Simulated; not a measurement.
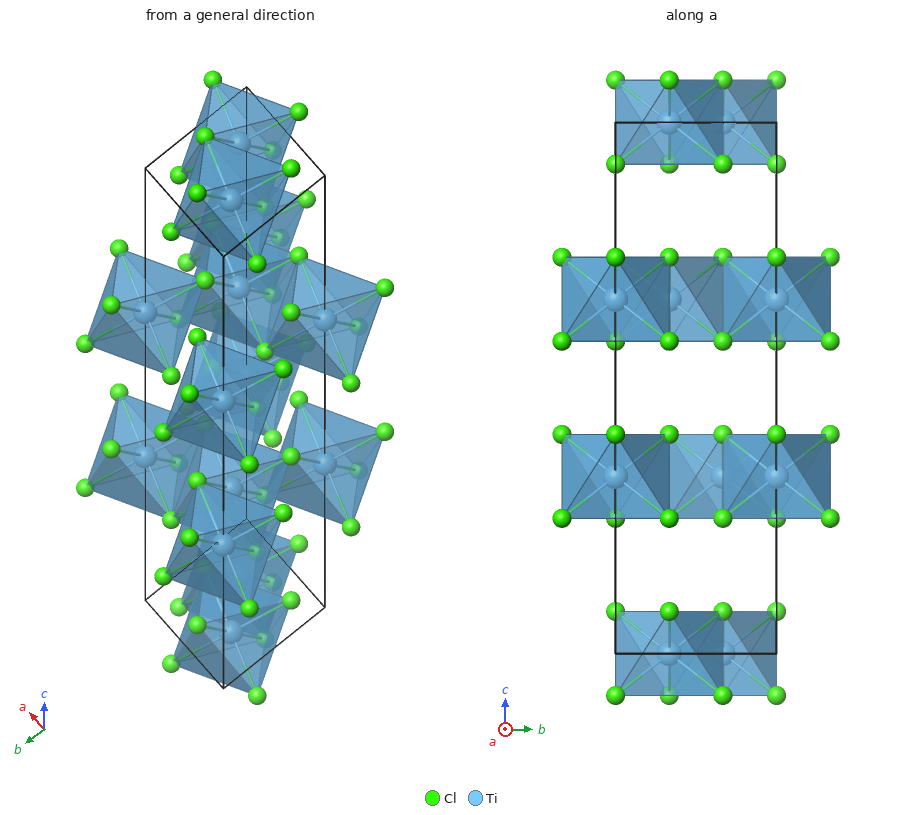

Shown here is a polyhedral view of the crystal, taken from a general direction and along the a axis. One conventional unit cell is framed, with atoms on its boundary repeated. Some neighbours outside the box are added.

The box has a = 6.121 Å, b = 6.121 Å, c = 17.500 Å, α = 90.00°, β = 90.00°, γ = 120.00°.

The composition is TiCl3.

**To which lattice type does it belong?**

Rhombohedral (trigonal R) lattice; the crystal system is trigonal.

**What are the neighbours of Ti?**

Each Ti has six Cl in an octahedral arrangement at about 2.5 Å.

**Describe the environment of the Cl atoms.**

Each Cl has two Ti in a bent arrangement at about 2.5 Å.

**How do the bonded atoms link up through the crystal?**

The contacts within bonding distance build TiCl3 layers parallel to (001).

**Describe the polyhedral units and how they are joined.**

The polyhedra are TiCl6 octahedra; they share edges.

The model was built from a structure as deposited in the Crystallography Open Database. Earlier steps of the study may have refined or changed the cell and positions. It was run through an electronic-structure code as a DFT input.

Run time: the run behind this (8 atoms in its input) took 16 s (wall time) on 2 threads (processor not recorded). The program was a development build.
